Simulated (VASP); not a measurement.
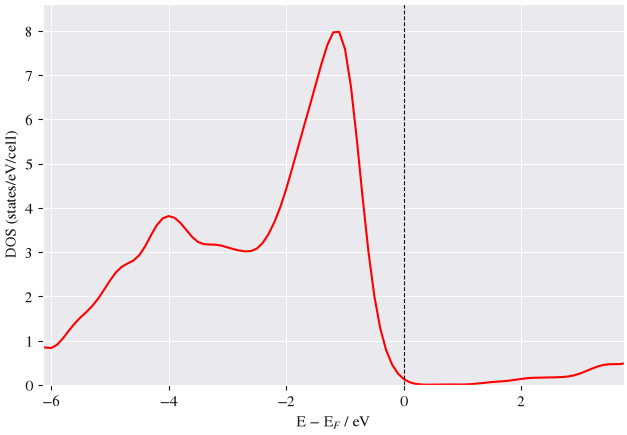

Density of states. Energies are counted from the Fermi level. The DOS curve is built from the levels of the k mesh with Gaussians 0.55 eV wide, which also blur the band edges; ripples of that width can come from the mesh.

System: rutile-type SnO₂, space group P4_2/mnm, 6 atoms in the cell.

```
Sn O
1.0
     4.77140    0.00000    0.00000
     0.00000    4.77140    0.00000
     0.00000    0.00000    3.21659
Sn O
2 4
Cartesian
  0.0000 0.0000 0.0000
  2.3857 2.3857 1.6083
  1.4613 1.4613 0.0000
  0.9244 3.8470 1.6083
  3.3101 3.3101 0.0000
  3.8470 0.9244 1.6083
```

VASP; PBEsol, VASP PAW PBE potentials, release 64 (Sn_d, O), no spin polarisation, no spin-orbit coupling, 6×6×8 k mesh, 520 eV cutoff.

Question: Metal or insulator, going by the density of states?

Answer: There is a gap; over the k points computed it is 0.88 eV (direct to within 0.02 eV).

Question: Where is the tallest peak of the filled states in the window?

Answer: Within the window shown, the tallest peak of the filled states lies 1.0 eV under the valence-band top, at about 8 states per eV and cell.

The PAW data sets were made with another functional. LDA, GGA and most meta-GGA functionals understate gaps. The cell was relaxed beforehand with PBEsol.

Time and hardware: the PBEsol band structure behind this (6 atoms in its input) took 61 s on 2 MPI ranks of Intel Xeon 6975P-C (Granite Rapids). Command: `mpirun -np 2 vasp_std > vasp.out`. The host was shared, so the time is rough.
